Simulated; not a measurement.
# Sn16O17 (charge −2): single-point calculation (part 1 of 2)

System: Sn16O17 (defect cell, 33 atoms in the cell, total charge −2).
Method: DFT, PBE, plane waves, PAW, no spin polarisation.

The structure derives from a Materials Project entry. Some settings of this run were made unusual or wrong on purpose.

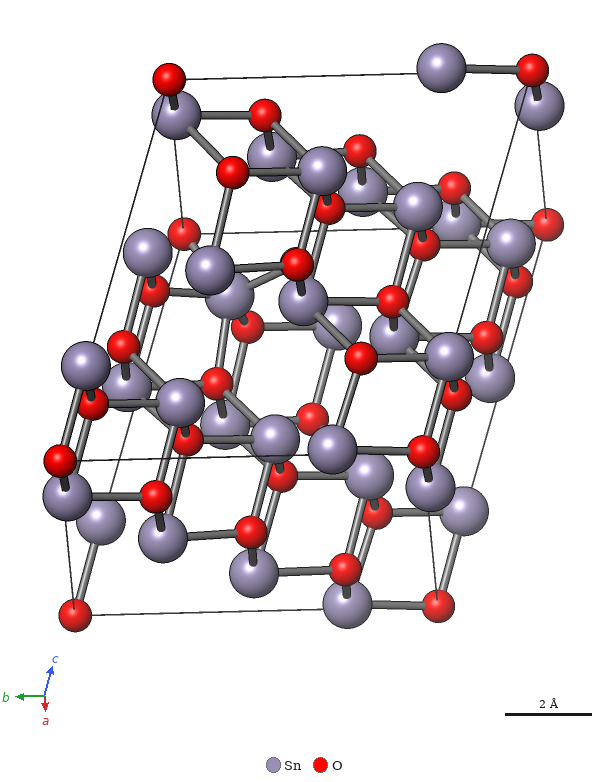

Figure 1. The structure as given in the input (ball-and-stick view of the cell of the calculation, seen at an oblique angle). Near neighbours in the crystal (not all of them lie inside the picture): Sn has 4 O at 2.23 to 2.36 Å; Sn has 5 O at 1.95 to 2.11 Å; O has 4 Sn at 2.11 to 2.36 Å; O has 1 Sn at 1.95 Å.

The input:
```yaml
crystal:
  lattice:
    - [-7.7365256589, 0.0, -5.0662403107]
    - [7.7365256589, 0.0, -5.0662403107]
    - [0.0, -7.7365256589, 5.0662403107]
  atoms:
    - { symbol: Sn, position: [0.2540359114, 0.7540359114, 0.25] }
    - { symbol: Sn, position: [0.5023694493, 0.0033959519, 0.75] }
    - { symbol: Sn, position: [0.5023694493, 0.5023694493, 0.2489734973] }
    - { symbol: Sn, position: [0.0033959519, 0.0033959519, 0.2510265027] }
    - { symbol: Sn, position: [0.2490185959, 0.2490185959, 0.75] }
    - { symbol: Sn, position: [0.7900786181, 0.7900786181, 0.75] }
    - { symbol: Sn, position: [0.7540359114, 0.2540359114, 0.25] }
    - { symbol: Sn, position: [0.0033959519, 0.5023694493, 0.75] }
    - { symbol: Sn, position: [0.7331249282, 0.4922580477, -0.0091331195] }
    - { symbol: Sn, position: [0.9918215406, 0.7324496506, 0.4906281101] }
    - { symbol: Sn, position: [0.9918215406, 0.2511934305, 0.0093718899] }
    - { symbol: Sn, position: [0.4922580477, 0.7331249282, -0.0091331195] }
    - { symbol: Sn, position: [0.7324496506, 0.9918215406, 0.4906281101] }
    - { symbol: Sn, position: [0.2513911672, 0.4922580477, 0.5091331195] }
    - { symbol: Sn, position: [0.2511934305, 0.9918215406, 0.0093718899] }
    - { symbol: Sn, position: [0.4922580477, 0.2513911672, 0.5091331195] }
    - { symbol: O, position: [0.7451256174, 0.4957689097, 0.2509473239] }
    - { symbol: O, position: [-0.0015875027, 0.7485305508, 0.75] }
    - { symbol: O, position: [-0.0051784142, 0.2441782934, 0.2490526761] }
    - { symbol: O, position: [0.4957689097, 0.7451256174, 0.2509473239] }
    - { symbol: O, position: [0.7485305508, -0.0015875027, 0.75] }
    - { symbol: O, position: [0.2429598867, 0.4943742217, 0.75] }
    - { symbol: O, position: [0.2441782934, -0.0051784142, 0.2490526761] }
    - { symbol: O, position: [0.4943742217, 0.2429598867, 0.75] }
    - { symbol: O, position: [0.7485305508, 0.7485305508, 0.5001180535] }
    - { symbol: O, position: [0.9984124973, 0.9984124973, 0.9998819465] }
    - { symbol: O, position: [-0.0051784142, 0.4957689097, 0.5006432924] }
    - { symbol: O, position: [0.4957689097, -0.0051784142, 0.5006432924] }
    - { symbol: O, position: [0.7451256174, 0.2441782934, 0.9993567076] }
    - { symbol: O, position: [0.2441782934, 0.7451256174, 0.9993567076] }
    - { symbol: O, position: [0.2429598867, 0.2429598867, 0.498585665] }
    - { symbol: O, position: [0.4943742217, 0.4943742217, 1.001414335] }
    - { symbol: O, position: [0.5974720157, 0.5974720157, 0.75] }
  host:
    lattice:
      - [3.8682628294, 0.0, 0.0]
      - [0.0, 3.8682628294, 0.0]
      - [0.0, 0.0, 5.0662403107]
    atoms:
      - { symbol: Sn, position: [0.0, 0.5, 0.2287756745] }
      - { symbol: Sn, position: [0.5, 0.0, 0.7712243255] }
      - { symbol: O, position: [0.5, 0.5, 0.0] }
      - { symbol: O, position: [0.0, 0.0, 0.0] }
total_charge: -2
basis:
  ecutwfc: 420
  xc_grid: 2
kpoints:
  mp_grid: { grid: [3, 2, 4], shift: [0.0, 0.0, 0.0] }
hamiltonian:
  xc: pbe
scf:
  occupations: { method: gaussian, width: 0.02 }
  max_iter: 75
output:
  forces: true
  eigenvalues: true
```

Hardware: 4 threads of Intel Xeon @ 2.50GHz (Skylake/Cascade Lake), 189 GiB of memory available, shared host.

Run as:
```bash
dft run input.yaml --threads 4 --pin off --max-ram 10240MiB --backend cpu --events-out ev --progress --plain --runs-dir out
```

Log:
```
Warning: crystal.symmetry: narrowed to the stabiliser of the k-point mesh — unitary ops 8 → 1; excluded 7 operations that carry a point of the 3×2×4 mesh (shift [0, 0, 0]) off the mesh (the run samples exactly the mesh kpoints.mp_grid names, as under crystal.symmetry.detect: false, and its converged state has the mesh's symmetry, not the crystal's; ε∞, the Born charges and the force constants of a linear response (`dielectric:` by the response, `phonons.method: dfpt`) are averaged over those of the crystal's operations that the state keeps within a tolerance, where `mesh_tensors`, `unaveraged_element` or `gamma_mean_max_change_ev_ang2` stands beside them; a row that `dielectric.field_direction` solves alone is averaged likewise, with nothing beside; a Γ-centred mesh of equal divisions is mapped onto itself by every operation and keeps the whole group, as does a half-shifted one under kpoints.further_shifts: images)
Engine: dft, x86_64-unknown-linux-gnu
Pseudopotentials: kind: paw
Pseudopotential: Sn, paw, valence charge 14, recommended cutoff 420 eV (normal), Sn.paw
Pseudopotential: O, paw, valence charge 6, recommended cutoff 420 eV (normal), O.paw
Functional definition: PBE
  parameter kappa = 0.804
  parameter beta = 0.06672455060314922
  exchange = pbe_x(kappa = kappa, mu = beta*pi^2/3)
  correlation = pbe_c(beta = beta)
Crystal: 33 atoms, lattice volume = 606.468 Å³
Basis set: ecut = 420 eV, 11877 PW (Γ), exchange–correlation on 128×128×128 points (8 copies of the dense FFT grid, shifted against one another)
Bands: 197, of which v1, the nominal top of the filled ones, is band 164 counted from 1 (163 counted from 0)
Symmetry: 1 space group operations
k-points: 14 of 24 (time reversal used)
Non-local potential: Sn, projectors of the file, l = 0: 2, l = 1: 2, l = 2: 2, l = 3: 2
Non-local potential: O, projectors of the file, l = 0: 2, l = 1: 2, l = 2: 1
PAW form: soft (Blöchl's): semilocal exchange-correlation on the pseudo side does not see the compensation charge
PAW one-centre angular grid: Sn, 590 points (default); XC on 64 Gauss nodes
PAW one-centre angular grid: O, 110 points (default); XC on 64 Gauss nodes
Initial density: superposition of atomic densities (neutral atoms scaled as one to the charged cell's electrons: chi_scale 0, normalization atom), corrected by the library's trained network
Initial wavefunctions: pseudopotential atomic-orbital guess
Functional: x = pbe(κ = 0.804, μ = 0.2195149727645171), c = pbe(β = 0.06672455060314922)
SCF iter   1: F=—  HF=-106014.574668 eV  |F-HF|=—  |Δ(HF+E_count)|=         —  Δρ=1.82e-2  dr2=2.79e0  ethr=1.77e-3  ⟨swp⟩=6.3  Hψ=10735  notcnv=0  defer=52
preconditioner: auto → LDOS  [insulator: Δε(μ)=0.024 eV  Ē_g=17.422 eV  σ=0.020 eV  W_gap=0.53  n_scr=158 (ndim 8)  ℏωp=27.3 eV  f_vac=0.030  D(μ)=9.56/eV (n_scr^D=46)  ε∞_Penn≈3.5  β→1.0]
SCF iter   2: F=—  HF=-106014.135091 eV  |F-HF|=—  |Δ(HF+E_count)|=   4.40e-1  Δρ=1.69e-2  dr2=1.63e0  ethr=8.52e-4  ⟨swp⟩=3.0  Hψ=5664  notcnv=0  defer=366
SCF iter   3: F=—  HF=-106013.680802 eV  |F-HF|=—  |Δ(HF+E_count)|=   4.54e-1  Δρ=4.82e-3  dr2=1.59e-1  ethr=4.98e-4  ⟨swp⟩=3.6  Hψ=4826  notcnv=0  defer=366
SCF iter   4: F=—  HF=-106013.657510 eV  |F-HF|=—  |Δ(HF+E_count)|=   2.33e-2  Δρ=2.16e-3  dr2=3.31e-2  ethr=4.85e-5  ⟨swp⟩=2.6  Hψ=4311  notcnv=0  defer=370
SCF iter   5: F=—  HF=-106013.653703 eV  |F-HF|=—  |Δ(HF+E_count)|=   3.81e-3  Δρ=1.19e-3  dr2=8.12e-3  ethr=1.01e-5  ⟨swp⟩=2.0  Hψ=3431  notcnv=0  defer=370
SCF iter   6: F=—  HF=-106013.653405 eV  |F-HF|=—  |Δ(HF+E_count)|=   2.98e-4  Δρ=7.63e-4  dr2=3.25e-3  ethr=2.47e-6  ⟨swp⟩=2.0  Hψ=3207  notcnv=0  defer=370
SCF iter   7: F=—  HF=-106013.653012 eV  |F-HF|=—  |Δ(HF+E_count)|=   3.93e-4  Δρ=3.18e-4  dr2=5.86e-4  ethr=9.91e-7  ⟨swp⟩=2.0  Hψ=3190  notcnv=0  defer=370
SCF iter   8: F=—  HF=-106013.652975 eV  |F-HF|=—  |Δ(HF+E_count)|=   3.74e-5  Δρ=1.61e-4  dr2=1.63e-4  ethr=1.79e-7  ⟨swp⟩=2.0  Hψ=3330  notcnv=0  defer=370
SCF iter   9: F=—  HF=-106013.652966 eV  |F-HF|=—  |Δ(HF+E_count)|=   8.61e-6  Δρ=7.43e-5  dr2=3.73e-5  ethr=4.96e-8  ⟨swp⟩=2.0  Hψ=3408  notcnv=0  defer=370
SCF iter  10: F=—  HF=-106013.653028 eV  |F-HF|=—  |Δ(HF+E_count)|=   6.15e-5  Δρ=4.81e-5  dr2=1.53e-5  ethr=1.14e-8  ⟨swp⟩=2.0  Hψ=3343  notcnv=0  defer=370
SCF iter  11: F=—  HF=-106013.653027 eV  |F-HF|=—  |Δ(HF+E_count)|=   1.02e-6  Δρ=3.27e-5  dr2=6.87e-6  ethr=4.67e-9  ⟨swp⟩=2.0  Hψ=3037  notcnv=0  defer=370
SCF iter  12: F=—  HF=-106013.653026 eV  |F-HF|=—  |Δ(HF+E_count)|=   5.35e-7  Δρ=1.73e-5  dr2=1.63e-6  ethr=2.09e-9  ⟨swp⟩=2.0  Hψ=3342  notcnv=0  defer=370
SCF iter  13: F=—  HF=-106013.653026 eV  |F-HF|=—  |Δ(HF+E_count)|=   1.17e-7  Δρ=1.06e-5  dr2=6.01e-7  ethr=4.98e-10  ⟨swp⟩=2.0  Hψ=3457  notcnv=0  defer=370
SCF iter  14: F=—  HF=-106013.653026 eV  |F-HF|=—  |Δ(HF+E_count)|=   1.30e-8  Δρ=5.93e-6  dr2=1.97e-7  ethr=1.83e-10  ⟨swp⟩=2.0  Hψ=3461  notcnv=0  defer=370
SCF iter  15: F=-106013.653026 eV  HF=-106013.653026 eV  |F-HF|=5.10e-8  |Δ(HF+E_count)|=   5.78e-9  Δρ=3.54e-6  dr2=7.33e-8  ethr=3.05e-11  ⟨swp⟩=11.6  Hψ=13758  notcnv=0
SCF 1 converged in 15 iterations: F = -106013.653026 eV  dr2 = 7.33e-8
  greatest PAW one-centre occupation: 0.995 electrons in one spin orbital (limit 2), on the Sn atom at site 5 (counted from 0), in its partial waves of l = 2
```

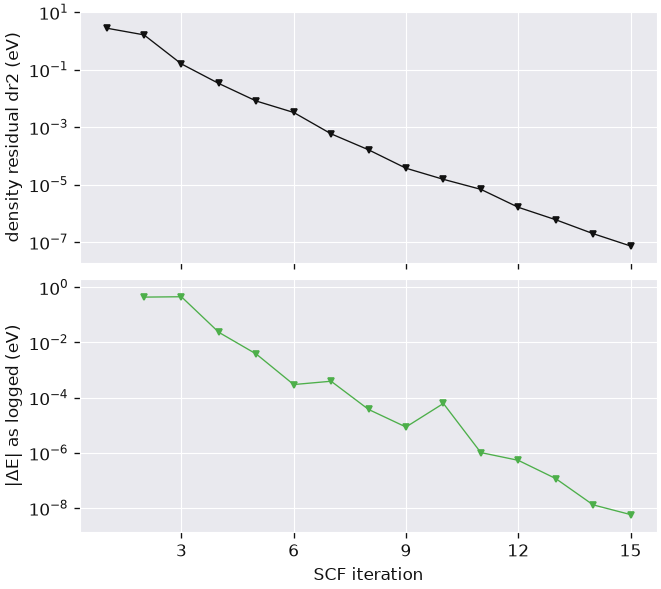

Figure 2. Convergence of the self-consistent field: density residual dr2 and size of the energy change against the SCF iteration. The residual falls at every step.

```
SCF converged after 15 iterations
Free energy (F): -106013.653026 eV
Harris-Foulkes:  -106013.653026 eV  (|F-HF|=5.10e-8)
Internal energy: -106013.650427 eV  (E = F + TS)
E sigma→0 (E₀):  -106013.651726 eV
Entropy (-TS):   -0.002599 eV (-0.079 meV/atom)
Fermi energy:    10.116992 eV
--- Per-component energies (eV) ---
  E_band       = -1736.743620
  E_kinetic    = 5966.362032
  E_local      = -22791.689326  (includes V_loc(G=0)·N_el)
  E_nonlocal   = 305.369155
  E_hartree    = 12111.241842
  E_xc         = -7387.763671
  E_vxc        = -3151.962034  (∫ρ·V_xc dr)
  E_paw        = -68867.400094  (= ΣΔE_a)
  E_vpaw       = -6287.338791  (= ΣTr[D̂ρ^β])
  E_aug_tail   = 0.040382  (compensation charges beyond the density's cutoff)
  E_ewald      = -25349.810748
  E_smearing   = -0.002599  (= −TS)
  E_closure    = 0.000000  (closes the sum)
  E_deformation_potential = -28.806701  (in the stress; not in F)
  Σ components = -106013.653026   (vs F -106013.653026, Δ=0.00e0)
--- Forces (eV/Å), atoms counted from 1 ---
  atom   1  Sn    -0.01673615    -0.00548684    -0.02384284
  atom   2  Sn    -0.09035073    -0.00543205    -0.06839138
  atom   3  Sn    -0.00956021    -0.09508374    -0.05994172
  atom   4  Sn    -0.01577102     0.08829501    -0.06652520
  atom   5  Sn    -0.01260369    -0.00696236    -0.14360957
  atom   6  Sn     0.00728303     0.01162364     0.04306053
  atom   7  Sn    -0.01624149    -0.00042417    -0.02871254
  atom   8  Sn     0.07053057     0.00270186    -0.05176362
  atom   9  Sn     0.00900304     0.00689721    -0.00191825
  atom  10  Sn     0.03187439    -0.03497792     0.06477319
  atom  11  Sn    -0.03773957     0.02974847     0.06079211
  atom  12  Sn    -0.00752624     0.01255337    -0.00145906
  atom  13  Sn    -0.04098609    -0.04110014     0.06460416
  atom  14  Sn    -0.00748553    -0.00463359    -0.01293643
  atom  15  Sn     0.03032376     0.02791146     0.06693343
  atom  16  Sn     0.00171753    -0.01353181     0.00573634
  atom  17  O     -0.01607451     0.00823173     0.01088514
  atom  18  O     -0.13069833    -0.01020325    -0.07455880
  atom  19  O      0.02953749     0.00167454     0.02681815
  atom  20  O      0.03044579     0.00065031     0.00482382
  atom  21  O      0.14608911     0.00296380    -0.06981713
  atom  22  O     -0.01309727     0.00663943     0.03911405
  atom  23  O     -0.00442668     0.00638129     0.01183226
  atom  24  O      0.00987546     0.00136547     0.03878893
  atom  25  O     -0.00687855     0.14126332    -0.09438666
  atom  26  O      0.00123767    -0.14246151    -0.08071092
  atom  27  O      0.01023619     0.01799288     0.02337501
  atom  28  O      0.01870876     0.02435332     0.01107939
  atom  29  O      0.01394156    -0.01267236     0.00294926
  atom  30  O      0.00120267    -0.01837321     0.02763344
  atom  31  O      0.00621226    -0.00723014     0.03636990
  atom  32  O      0.01288225     0.01402670     0.03721225
  atom  33  O     -0.00491407    -0.00669779     0.20180293
  max |Σ_I F_I| component: 1.14e-5 eV/Å
--- Band table (eV; the first three rows and the last of 14) ---
```

The run behind this (33 atoms in its input) needed 1.8 min of wall time on 4 threads of Intel Xeon at 2.5 GHz (Skylake/Cascade Lake). The machine was shared, and the program was a development build.
